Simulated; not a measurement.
HfBe2: several calculations on one system

Part 1: A change

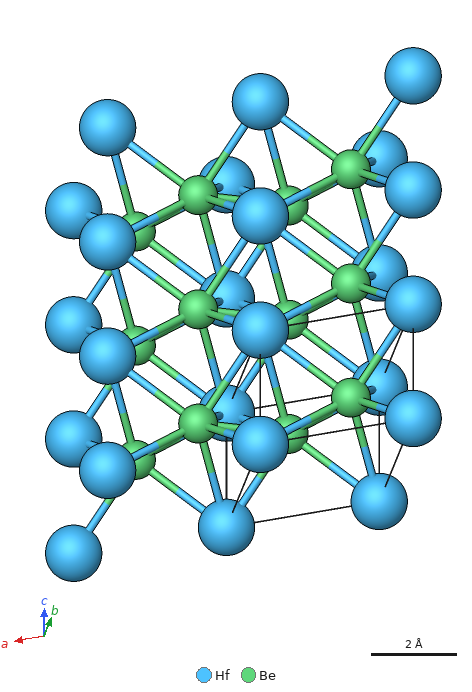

This is a symmetric starting cell of HfBe$_{2}$. A ball-and-stick model of the cell of the calculation, repeated 2 × 1 × 3 with one cell outlined, seen from a free direction.

These are results of an electronic-structure code, DFT PBEsol, scalar-relativistic, plane waves, PAW, not measurements. (plane-wave cutoff 420 eV; k-point mesh 12 × 12 × 14; occupations gaussian; smearing width 0.1 eV; no spin polarisation)

Change: The cell is strained by +2.5 % along c and +5.5 % across it (volume +14.0 %), the atoms keeping their fractional coordinates. No relaxation follows. The starting cell wasn't computed here and needn't be at equilibrium, so the pressure needn't be due to the change alone.

### Predict the response.

The pressure is −14.8 GPa (not all of it need come from the change, since the unchanged cell can be under pressure at this level too). The principal stresses (compression positive) are −13.5 GPa along c and −15.4 GPa across it. All forces vanish by symmetry. Among the bonded contacts that change: Be–Hf 2.697 → 2.817 Å, Be–Be 2.182 → 2.302 Å. The space group stays P6/mmm (No. 191).

The changed structure in the same view:

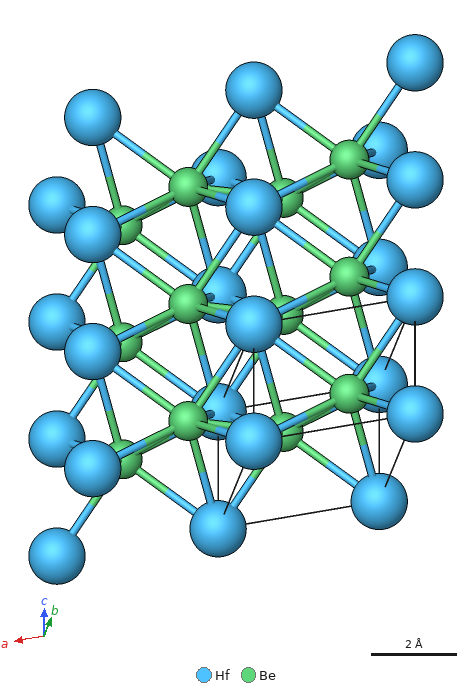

Part 2: A change

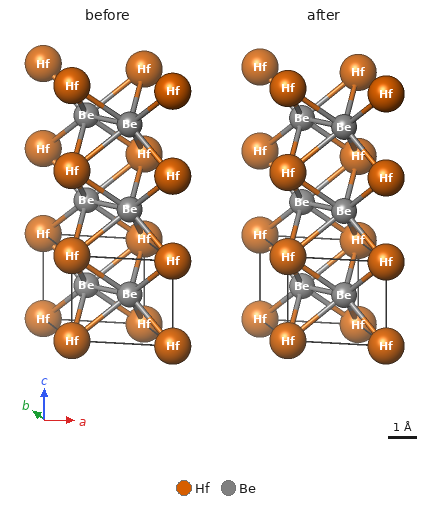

Left: a symmetric starting cell of HfBe$_{2}$. Right: the same structure after one change, at the same scale. The picture is a ball-and-stick view of the cell of the calculation, repeated 1 × 1 × 3 with one cell outlined, seen slightly off an axis.

Theory: DFT PBEsol, scalar-relativistic, plane waves, PAW. (plane-wave cutoff 420 eV; k-point mesh 12 × 12 × 14; occupations gaussian; smearing width 0.1 eV; no spin polarisation)

What distinguishes the right structure from the left one?

Answer. The cell is strained by −1.1 % along c and −2.6 % across it (volume −6.2 %), the atoms keeping their fractional coordinates. No relaxation follows. The starting cell wasn't computed here and needn't be at equilibrium, so the pressure needn't be due to the change alone.

And its effect?

Answer. Near-neighbour distances before and after: Be–Be 2.182 → 2.125 Å, Be–Hf 2.697 → 2.640 Å. The space group stays P6/mmm (No. 191). The pressure is 6.5 GPa (not all of it need come from the change, since the unchanged cell can be under pressure at this level too). The principal stresses (compression positive) are 5.2 GPa along c and 7.1 GPa across it. All forces vanish by symmetry.

Part 3: Distortion

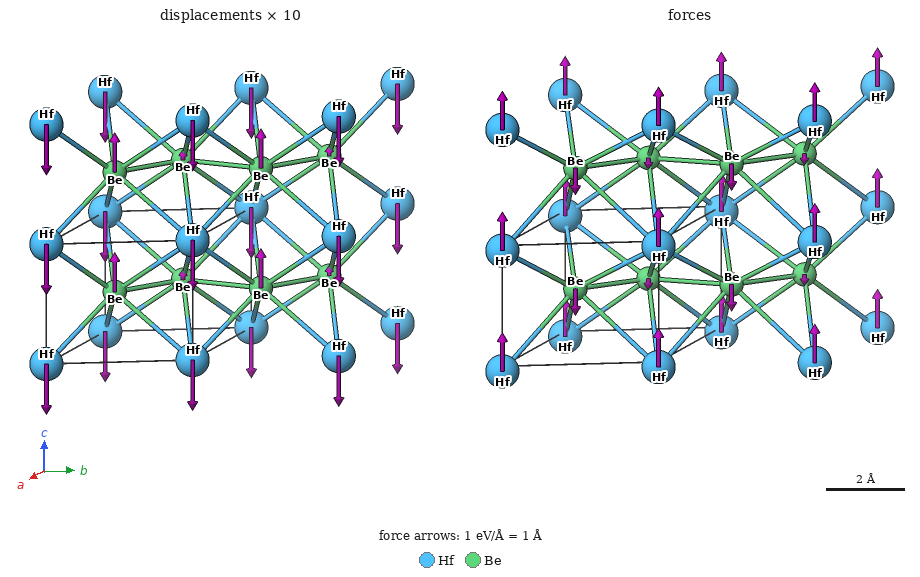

Left: a symmetric starting cell of HfBe$_{2}$, with purple arrows for the displacements applied to it (without the part that the change of the cell carries along). Right: the displaced structure with the computed forces. Besides, the cell is strained by +0.8 % along c and +6.8 % across it (volume +15.1 %). A ball-and-stick model of the cell of the calculation, repeated 1 × 2 × 2 with one cell outlined, seen slightly off an axis.

Computed with DFT PBEsol, scalar-relativistic, plane waves, PAW. Settings: plane-wave cutoff 420 eV; k-point mesh 12 × 12 × 12; occupations gaussian; smearing width 0.1 eV; no spin polarisation.

**Describe the distortion and the response.**

Atoms are displaced by up to 0.14 Å (root mean square over those that move 0.10 Å) relative to the cell: Hf 0.14 Å along −c. No relaxation follows. The starting cell wasn't computed here and needn't be at equilibrium, so the pressure needn't be due to the change alone. Near-neighbour distances before and after: Be–Hf 2.697 → 2.697 to 2.970 Å, Be–Be 2.182 → 2.333 Å. The space group (tolerance 0.01 Å) goes from P6/mmm (No. 191) to P3m1 (No. 156). The pressure is −14.1 GPa (not all of it need come from the change, since the unchanged cell can be under pressure at this level too). The principal stresses (compression positive) are −11.2 GPa along c and −15.5 GPa across it. The largest force is 1 eV/Å, on the Hf atom, along +c. The forces point straight back along the displacements (cosine −1.00).

Timing: 3 timed runs behind this (PBEsol single point; inputs of 3 atoms) took 9.1 to 24 s of wall time each, on one thread (processor not recorded). Launch command: `dft run input.yaml --threads 1 --pin off --max-ram 1331MiB --backend cpu --events-out ev --progress --plain --runs-dir out`. The program was a development build.
